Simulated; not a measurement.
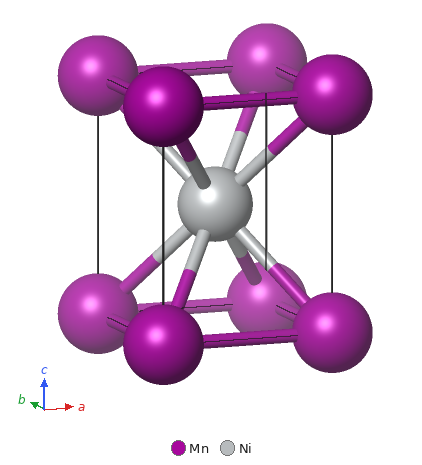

This ball-and-stick model is shown slightly off an axis. The conventional unit cell is outlined; an atom on or near a face, edge or corner is repeated at each equivalent position.

The bonds drawn are Mn–Mn up to 2.91 Å, Mn–Ni up to 2.84 Å, Ni–Ni up to 2.91 Å (cut-off distances).

**What ratio of elements does the structure have?**

MnNi. The cell holds 1 Mn, 1 Ni, counting shared atoms by their share.

**What kind of lattice is this?**

Primitive tetragonal.

**Give the space group.**

P4/mmm (No. 123), with Mn on 1a and Ni on 1d.

The cell started as a structure as deposited in the Crystallography Open Database. Earlier steps of the study may have refined or changed the cell and positions. It was run through an electronic-structure code as a DFT input.

At this level of theory the cell isn't at rest (stretched, at -4 GPa), so its distances can differ from those at equilibrium, the more so the softer the solid.

Run time: the PBEsol single point behind this (2 atoms in its input) needed 6.1 s (wall time) on one thread (processor not recorded). The program was a development build.
